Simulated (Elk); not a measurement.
Optical-spectrum calculation, with input and output: Co (part 2 of 2)

Continued. System: Co (P6₃/mmc, 2 atoms in the cell). Method: DFT, PBE, all-electron APW+lo, Dirac cores, scalar-relativistic bands with second-variational spin-orbit coupling (Elk 11.2.3 (patched build)); R·Gmax 8, 13×13×7 k-mesh. The structure derives from a Materials Project entry. It belongs to a series of runs on one base structure; here: absorption at the Co L2,3 edge.

Geometry of the input (Å; fractional positions):
```
2.4720  0.0000  0.0000
-1.2360  2.1408  0.0000
0.0000  0.0000  4.0211
Co 0.3333  0.6667  0.2500
Co 0.6667  0.3333  0.7500
```

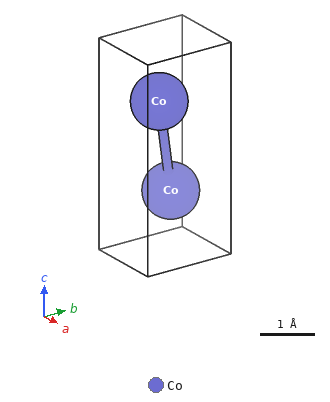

Figure 1. The structure as given in the input (ball-and-stick view of the cell of the calculation, seen slightly off an axis).

INFO.OUT, continued:
```
Energies :
 Fermi                       :     0.26657267368640
 sum of occupied eigenvalues :     -1609.4191906067
 electron kinetic            :      2818.8327873926
 core electron kinetic       :      1774.9199869327
 Coulomb                     :     -5490.6200843754
 Coulomb potential           :     -4277.3336875019
 nuclear-nuclear             :     -506.56323285225
 electron-nuclear            :     -5710.0688414230
 Hartree                     :      726.01198989984
 Madelung                    :     -3351.9532406245
 xc potential                :     -150.77639423051
 xc effective B-field        :    -0.17065025880653
 external B-field            :      0.0000000000000
 exchange                    :     -116.54797007238
 correlation                 :     -2.5550650034258
 electron entropic           :    -0.17663003125794E-01
 total energy                :     -2790.9079950617
 (external B-field energy excluded from total)

Charges :
 core                        :    12.00000000
 valence                     :    42.00000000
 interstitial                :    2.875165083
 muffin-tins (core leakage)
  species : 1 (Co)
   atom 1                    :    25.56241746     (  0.1836533464E-02)
   atom 2                    :    25.56241746     (  0.1836533464E-02)
 total in muffin-tins        :    51.12483492
 total calculated charge     :    53.99553458
 total charge                :    54.00000000
 error                       :   0.4465416117E-02

Moments :
 interstitial                :  -0.1279387113
 muffin-tins
  species : 1 (Co)
   atom 1                    :    1.964846956
   atom 2                    :    1.964846956
 total in muffin-tins        :    3.929693912
 total moment                :    3.801755201

RMS change in Kohn-Sham potential (target) :    3.754744300     (  0.1000000000E-05)
Absolute change in total energy (target)   :    3.620481645     (  0.1000000000E-04)

[... loops left out ...]

┌──────────────────┐
│ Loop number : 45 │
└──────────────────┘

Energies :
 Fermi                       :     0.36072330894186
 sum of occupied eigenvalues :     -1604.0485823167
 electron kinetic            :      2826.2647767291
 core electron kinetic       :      1775.9986402308
 Coulomb                     :     -5493.7586731280
 Coulomb potential           :     -4275.2715925951
 nuclear-nuclear             :     -506.56323285225
 electron-nuclear            :     -5718.4533584843
 Hartree                     :      731.25791820856
 Madelung                    :     -3356.1228768305
 xc potential                :     -154.94902684209
 xc effective B-field        :    -0.92739457027234E-01
 external B-field            :      0.0000000000000
 exchange                    :     -116.83294391829
 correlation                 :     -2.5569913391854
 electron entropic           :    -0.24512010510452E-01
 total energy                :     -2786.9083436670
 (external B-field energy excluded from total)

Charges :
 core                        :    12.00000000
 valence                     :    42.00000000
 interstitial                :    2.686550882
 muffin-tins (core leakage)
  species : 1 (Co)
   atom 1                    :    25.65672456     (  0.1777278211E-02)
   atom 2                    :    25.65672456     (  0.1777278211E-02)
 total in muffin-tins        :    51.31344912
 total calculated charge     :    53.99570773
 total charge                :    54.00000000
 error                       :   0.4292269469E-02

Moments :
 interstitial                :  -0.1094239131
 muffin-tins
  species : 1 (Co)
   atom 1                    :    1.451009252
   atom 2                    :    1.451009252
 total in muffin-tins        :    2.902018504
 total moment                :    2.792594591

RMS change in Kohn-Sham potential (target) :   0.3098511693E-06 (  0.1000000000E-05)
Absolute change in total energy (target)   :   0.1555476956E-06 (  0.1000000000E-04)

Info : total energy with the field's less that of the state before :  -0.4635620700E-02

Convergence targets achieved

┌──────────────────┐
│ Loop number : 46 │
└──────────────────┘

Energies :
 Fermi                       :     0.36072366400216
 sum of occupied eigenvalues :     -1604.0485875914
 electron kinetic            :      2826.2647809378
 core electron kinetic       :      1775.9986370308
 Coulomb                     :     -5493.7586868366
 Coulomb potential           :     -4275.2715917909
 nuclear-nuclear             :     -506.56323285225
 electron-nuclear            :     -5718.4533859300
 Hartree                     :      731.25793194570
 Madelung                    :     -3356.1228909411
 xc potential                :     -154.94903166686
 xc effective B-field        :    -0.92743769154884E-01
 external B-field            :      0.0000000000000
 exchange                    :     -116.83294713755
 correlation                 :     -2.5569911497139
 electron entropic           :    -0.24511439219748E-01
 total energy                :     -2786.9083556253
 (external B-field energy excluded from total)

Charges :
 core                        :    12.00000000
 valence                     :    42.00000000
 interstitial                :    2.686551396
 muffin-tins (core leakage)
  species : 1 (Co)
   atom 1                    :    25.65672430     (  0.1777278230E-02)
   atom 2                    :    25.65672430     (  0.1777278230E-02)
 total in muffin-tins        :    51.31344860
 total calculated charge     :    53.99570773
 total charge                :    54.00000000
 error                       :   0.4292270292E-02

Moments :
 interstitial                :  -0.1094242092
 muffin-tins
  species : 1 (Co)
   atom 1                    :    1.451043897
   atom 2                    :    1.451043897
 total in muffin-tins        :    2.902087794
 total moment                :    2.792663585

┌──────────────────────────────┐
│ Self-consistent loop stopped │
└──────────────────────────────┘

Warning : the lowest level lies among the core levels :   -28.01937738      -3.131963015

Warning : core states of species 1 leak from the muffin-tin :   0.1777278230E-02

Warning : degenerate sets left as the solver has them : 232

Wrote STATE.OUT
```

File EVALCORE.OUT:
```
Species :    1 (Co), atom :    1
 n =  1, l =  0, k =  1 :   -278.3728736
 n =  2, l =  0, k =  1 :   -32.40072338
 n =  3, l =  0, k =  1 :   -3.131963015

Species :    1 (Co), atom :    2
 n =  1, l =  0, k =  1 :   -278.3728736
 n =  2, l =  0, k =  1 :   -32.40072338
 n =  3, l =  0, k =  1 :   -3.131963015
```

File LINENGY.OUT:
```
Species : 1 (Co), atom : 1
 APW functions :
  l = 0, energy derivative = 0 :   0.1500000000
  l = 1, energy derivative = 0 :   0.1500000000
  l = 2, energy derivative = 0 :   0.1500000000
  l = 3, energy derivative = 0 :   0.1500000000
  l = 4, energy derivative = 0 :   0.1500000000
  l = 5, energy derivative = 0 :   0.1500000000
  l = 6, energy derivative = 0 :   0.1500000000
  l = 7, energy derivative = 0 :   0.1500000000
  l = 8, energy derivative = 0 :   0.1500000000
  l = 9, energy derivative = 0 :   0.1500000000
  l = 10, energy derivative = 0 :   0.1500000000
 local-orbital functions :
  l.o. = 1, l = 0, energy derivative = 0 :   0.1500000000
  l.o. = 1, l = 0, energy derivative = 1 :   0.1500000000
  l.o. = 2, l = 1, energy derivative = 0 :   0.1500000000
  l.o. = 2, l = 1, energy derivative = 1 :   0.1500000000
  l.o. = 3, l = 2, energy derivative = 0 :   0.1500000000
  l.o. = 3, l = 2, energy derivative = 1 :   0.1500000000
  l.o. = 4, l = 1, energy derivative = 0 :   0.1500000000
  l.o. = 4, l = 1, energy derivative = 0 :   -1.782417571
  l.o. = 5, l = 2, energy derivative = 0 :   0.1500000000
  l.o. = 5, l = 2, energy derivative = 0 :   0.3459390416
  l.o. = 6, l = 1, energy derivative = 0 :   0.1500000000
  l.o. = 6, l = 1, energy derivative = 0 :   -27.65616415
  l.o. = 7, l = 1, energy derivative = 0 :   0.1500000000
  l.o. = 7, l = 1, energy derivative = 1 :   0.1500000000
  l.o. = 7, l = 1, energy derivative = 2 :   0.1500000000
  l.o. = 8, l = 2, energy derivative = 0 :   0.1500000000
  l.o. = 8, l = 2, energy derivative = 1 :   0.1500000000
  l.o. = 8, l = 2, energy derivative = 2 :   0.1500000000

Species : 1 (Co), atom : 2
 APW functions :
  l = 0, energy derivative = 0 :   0.1500000000
  l = 1, energy derivative = 0 :   0.1500000000
  l = 2, energy derivative = 0 :   0.1500000000
  l = 3, energy derivative = 0 :   0.1500000000
  l = 4, energy derivative = 0 :   0.1500000000
  l = 5, energy derivative = 0 :   0.1500000000
  l = 6, energy derivative = 0 :   0.1500000000
  l = 7, energy derivative = 0 :   0.1500000000
  l = 8, energy derivative = 0 :   0.1500000000
  l = 9, energy derivative = 0 :   0.1500000000
  l = 10, energy derivative = 0 :   0.1500000000
 local-orbital functions :
  l.o. = 1, l = 0, energy derivative = 0 :   0.1500000000
  l.o. = 1, l = 0, energy derivative = 1 :   0.1500000000
  l.o. = 2, l = 1, energy derivative = 0 :   0.1500000000
  l.o. = 2, l = 1, energy derivative = 1 :   0.1500000000
  l.o. = 3, l = 2, energy derivative = 0 :   0.1500000000
  l.o. = 3, l = 2, energy derivative = 1 :   0.1500000000
  l.o. = 4, l = 1, energy derivative = 0 :   0.1500000000
  l.o. = 4, l = 1, energy derivative = 0 :   -1.782417571
  l.o. = 5, l = 2, energy derivative = 0 :   0.1500000000
  l.o. = 5, l = 2, energy derivative = 0 :   0.3459390416
  l.o. = 6, l = 1, energy derivative = 0 :   0.1500000000
  l.o. = 6, l = 1, energy derivative = 0 :   -27.65616415
  l.o. = 7, l = 1, energy derivative = 0 :   0.1500000000
  l.o. = 7, l = 1, energy derivative = 1 :   0.1500000000
  l.o. = 7, l = 1, energy derivative = 2 :   0.1500000000
  l.o. = 8, l = 2, energy derivative = 0 :   0.1500000000
  l.o. = 8, l = 2, energy derivative = 1 :   0.1500000000
  l.o. = 8, l = 2, energy derivative = 2 :   0.1500000000
```

Results in brief:

```tsv
quantity	value
outcome	converged
space group (tolerance 0.01 Å)	P6₃/mmc (194)
total energy	−2786.908356 hartree
Fermi energy	0.360724 hartree
hardware	1 CPU thread, shared host
wall time	26 min
peak memory	0.18 GiB
```

Notes:

The electronic state found may not be the lowest one. The program warns: spin-orbit splittings by the second variation are low, by 9 per cent in xenon's p shell and 22 in radon's: local-orbitals by j (lorbdm 7 and 8, zora) mend levels alone; the lowest level lies among the core levels :   -28.01937738      -3.131963015 is it the species file's wish, or a core state in the basis a second time?; core states of species 1 leak from the muffin-tin; degenerate sets left as the solver has them.
